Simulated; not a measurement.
A series of calculations on Nb$_{2}$O$_{5}$

## 1. Relaxation

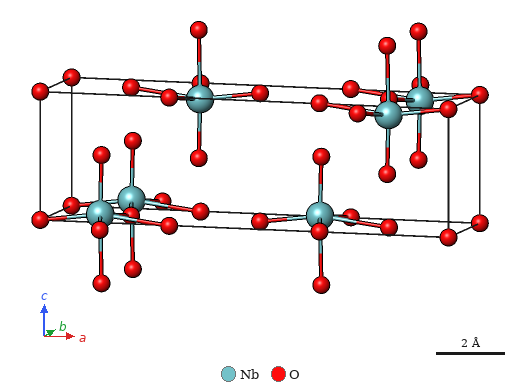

This is the input geometry for a relaxation of crystalline Nb₂O₅ (set up in C2/m). A ball-and-stick model of the conventional cell (2 times the calculation's cell), seen slightly off an axis. Lengths and directions refer to the drawn axes.

Case: volume × 0.91, shape and atoms relaxed.

The calculation used an electronic-structure code, DFT PBEsol, scalar-relativistic, plane waves, PAW.

The input:
```yaml
crystal:
  lattice:
    - [6.2431653889, -1.8539135577, 0.0076934715]
    - [6.2431653889, 1.8539135577, 0.0076934715]
    - [-0.0516795068, 0.0, 3.8246402668]
  atoms:
    - { symbol: Nb, position: [0.8531302601, 0.8531302601, 0.9352932128] }
    - { symbol: Nb, position: [0.1468697399, 0.1468697399, 0.0647067872] }
    - { symbol: O, position: [0.8499293055, 0.8499293055, 0.473725349] }
    - { symbol: O, position: [0.1500706945, 0.1500706945, 0.526274651] }
    - { symbol: O, position: [0.0, 0.0, 0.0] }
    - { symbol: O, position: [0.6841062301, 0.6841062301, 0.0028769101] }
    - { symbol: O, position: [0.3158937699, 0.3158937699, 0.9971230899] }
basis:
  ecutwfc: 420
kpoints:
  mp_grid: { grid: [8, 8, 8] }
hamiltonian:
  xc: pbesol
scf:
  occupations: { method: gaussian, width: 0.02 }
output:
  forces: true
  stress: true
  eigenvalues: true
  write_density: true
  write_potential: true
  elf: true
  volumetric_format: npy
relax:
  adjacent_minimum: "off"
  f_tol: 0.01
  max_steps: 30
  cell: { stress_tol: 0.1, fix: [volume] }
```

Command:
```bash
dft run input.yaml --threads 2 --pin off --max-ram 5120MiB --backend cpu --events-out ev --progress --plain --runs-dir out
```

Q: What does the optimiser find from here?

A: After 5 accepted moves (6 points after the start) the energy has fallen by 12.8 meV per cell of the calculation. Largest force component: 0.52 eV/Å at the start, 0.0044 eV/Å at the end. Pressure: 21.30 GPa at the start and 19.81 GPa at the end. The SCF was repeated once at an unchanged geometry on a basis and grid sized afresh for the cell, which shifted the energy by 0.1 meV per cell of the calculation at most. The largest moves relative to the cell, 0.038 Å, are those of O3 and O4. O3 goes roughly along −c. Largest moves by element: O 0.038 Å, Nb 0.032 Å. The drawn cell changes at constant volume: a 12.486 → 12.444 Å (−0.3 %), b 3.708 → 3.711 Å (+0.1 %), c 3.825 → 3.835 Å (+0.3 %). Some distances before and after: Nb1–O3 1.765 → 1.775 Å. The space group stays C2/m (No. 12).

## 2. Relaxation

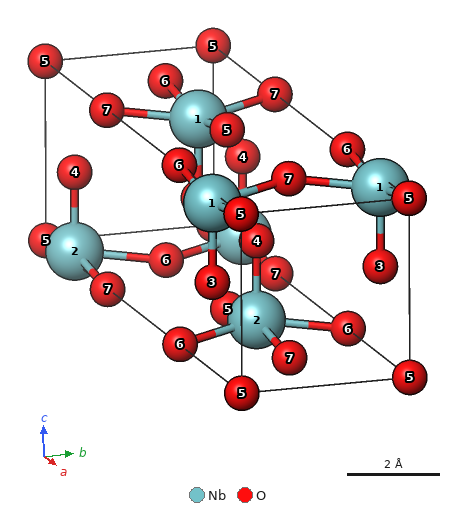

This is the input geometry for a relaxation of solid Nb₂O₅ (set up in C2/m). Style: ball-and-stick. Shown: the conventional cell (2 times the calculation's cell), slightly off an axis. Lengths and directions refer to the drawn axes.

Case: volume × 1.06, shape and atoms relaxed.

All numbers below come from an electronic-structure code, DFT PBEsol, scalar-relativistic, plane waves, PAW.

Input file:
```yaml
crystal:
  lattice:
    - [6.5368768565, -1.9440495302, 0.0106685463]
    - [6.5368768565, 1.9440495302, 0.0106685463]
    - [-0.052592933, 0.0, 4.0576053244]
  atoms:
    - { symbol: Nb, position: [0.8533367933, 0.8533367933, 0.935454821] }
    - { symbol: Nb, position: [0.1466632067, 0.1466632067, 0.064545179] }
    - { symbol: O, position: [0.8515344318, 0.8515344318, 0.4931597214] }
    - { symbol: O, position: [0.1484655682, 0.1484655682, 0.5068402786] }
    - { symbol: O, position: [0.0, 0.0, 0.0] }
    - { symbol: O, position: [0.6851149186, 0.6851149186, 0.0043459637] }
    - { symbol: O, position: [0.3148850814, 0.3148850814, 0.9956540363] }
basis:
  ecutwfc: 420
kpoints:
  mp_grid: { grid: [8, 8, 8] }
hamiltonian:
  xc: pbesol
scf:
  occupations: { method: gaussian, width: 0.02 }
output:
  forces: true
  stress: true
  eigenvalues: true
relax:
  adjacent_minimum: "off"
  f_tol: 0.01
  max_steps: 30
  cell: { stress_tol: 0.1, fix: [volume] }
```

Launched with:
```bash
dft run input.yaml --threads 2 --pin off --max-ram 5120MiB --backend cpu --events-out ev --progress --plain --runs-dir out
```

What does the optimiser find from here?

Answer. After 5 accepted moves (6 points after the start) the energy has fallen by 2.9 meV per atom. The largest force component goes from 0.57 to 0.0016 eV/Å. Pressure: −9.27 GPa at the start and −7.00 GPa at the end. At 1 point the geometry stayed and the basis and grid were re-selected for the new cell (energy shift of 0.1 meV per atom at most each time). The largest moves relative to the cell, 0.029 Å, are those of O3 and O4. O4 goes along −c. By element the largest moves are O 0.029 Å, Nb 0.015 Å. The drawn cell changes at constant volume: a 13.074 → 12.997 Å (−0.6 %), b 3.888 → 3.875 Å (−0.3 %), c 4.058 → 4.096 Å (+0.9 %). Among the contacts that change: Nb1–O3 2.264 → 2.329 Å, Nb1–O3 (another image) 1.795 → 1.767 Å, Nb1–O6 2.220 → 2.206 Å, Nb1–O5 1.932 → 1.925 Å. The space group stays C2/m (No. 12).

The end point in the same view:

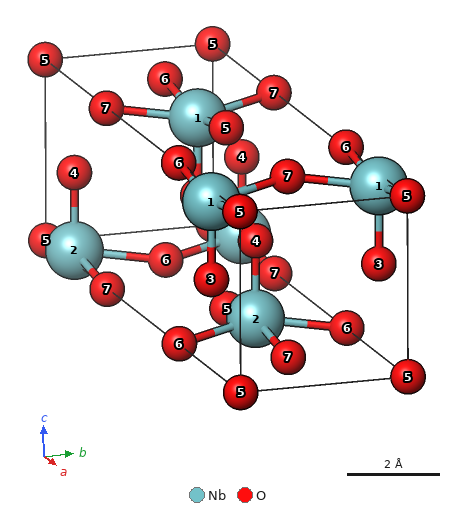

## 3. Scan

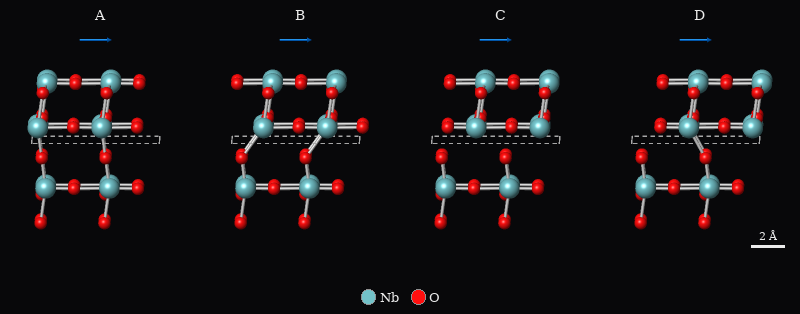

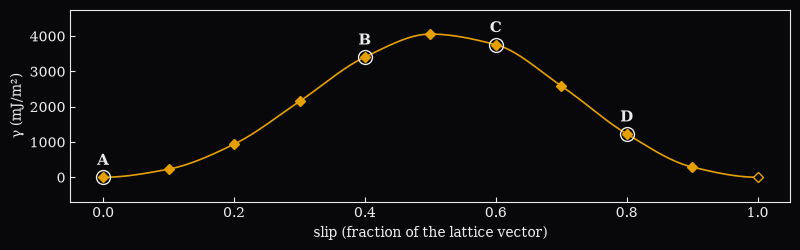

Energy scan for a crystal of Nb2O5 (C2/m), in which the crystal above a cut along the (1 0 0) plane of the conventional cell (between a plane of O below and one of Nb/O above, 1.89 Å apart) is slid rigidly by fractions of an in-plane lattice vector 3.98 Å long (a generalised stacking fault). One cut stands in each cell, which starts 12.9 Å high; nothing is relaxed, and the dashed outline marks the cut, the arrow on top the direction of slip. The lettered frames are marked on the plot. Hollow markers are points alike by symmetry, not computed again. A ball-and-stick model of the layers on both sides of the cut, seen from the side, nearly along the cut plane.

Theory: DFT r2SCAN, scalar-relativistic, plane waves, PAW. (plane-wave cutoff 500 eV; k-point mesh 6 × 6 × 2; occupations gaussian; smearing width 0.05 eV; no spin polarisation). Energies (free energies at the smearing named) are counted from the relaxed crystal.

**Describe the profile.**

The curve starts and ends at zero, since a full lattice vector restores the crystal. Its highest computed point is 4058 mJ/m² at slip 0.50, which the unstable stacking-fault energy of this rigid path equals or slightly exceeds. No local minimum shows among the points, so there is no metastable fault on this line. The path isn't symmetric about half-way. Relaxation across the fault would lower the values.

The computed points:

```
slip (fraction of the lattice vector)  γ (mJ/m²)
                                 0.00          0
                                 0.10        231
                                 0.20        937
                                 0.30       2149
                                 0.40       3407
                                 0.50       4058
                                 0.60       3758
                                 0.70       2589
                                 0.80       1229
                                 0.90        291
                                 1.00          0
```

Points that are alike by symmetry were computed once.

## 4. Scan

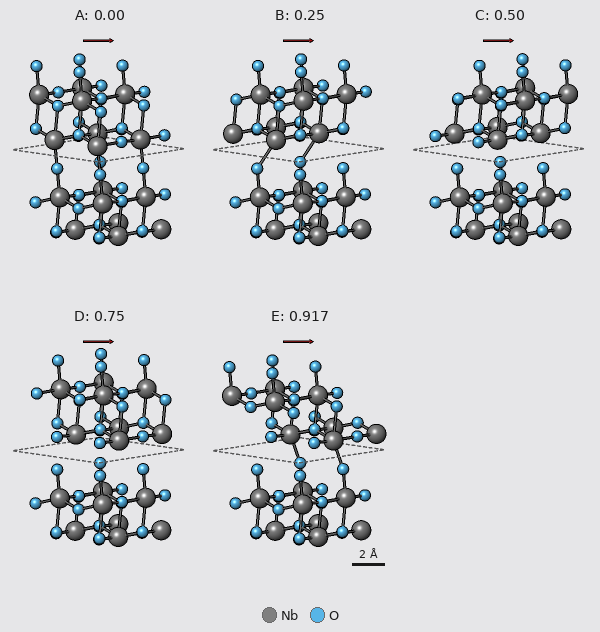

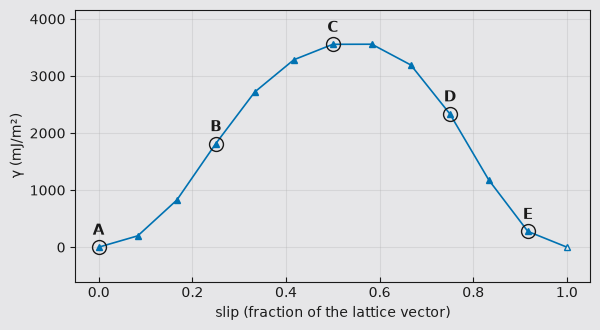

A scan of a crystal of Nb2O5 (C2/m): the crystal above a cut along the (1 0 0) plane of the conventional cell (between a plane of O below and one of Nb/O above, 1.89 Å apart) is slid rigidly by fractions of an in-plane lattice vector 5.52 Å long (a generalised stacking fault). One cut stands in each cell, which starts 12.9 Å high; nothing is relaxed, and the dashed outline marks the cut, the arrow on top the direction of slip. The lettered frames are marked on the plot. Hollow markers are points alike by symmetry, not computed again. Style: ball-and-stick. Shown: the layers on both sides of the cut, from the side, nearly along the cut plane.

Computed with an electronic-structure code, DFT r2SCAN, scalar-relativistic, plane waves, PAW. Settings: plane-wave cutoff 500 eV; k-point mesh 6 × 6 × 2; occupations gaussian; smearing width 0.05 eV; no spin polarisation. Energies (free energies at the smearing named) are counted from the relaxed crystal.

### What does the scan show?

The curve starts and ends at zero, since a full lattice vector restores the crystal. Its highest computed point is 3557 mJ/m² at slip 0.583, which the unstable stacking-fault energy of this rigid path equals or slightly exceeds. No local minimum shows among the points, so there is no metastable fault on this line. The path isn't symmetric about half-way. Relaxation across the fault would lower the values.

The computed points:

```tsv
slip (fraction of the lattice vector)	γ (mJ/m²)
0.000	0
0.083	198
0.167	824
0.250	1814
0.333	2720
0.417	3284
0.500	3555
0.583	3557
0.667	3193
0.750	2336
0.833	1176
0.917	276
1.000	0
```

Points that are alike by symmetry were computed once.

Wall-clock times, where recorded: r2SCAN single point (21 runs, 14 atoms), 11 to 27 s each on 2 threads of Intel Xeon 6975P-C (Granite Rapids); PBEsol fixed-volume relaxation (2 runs, 7 atoms), 33 to 36 s each on 2 threads of AMD EPYC 9R45 (Zen 5). This isn't a like-for-like benchmark. The hosts were shared, so the times are rough. The program was a development build.
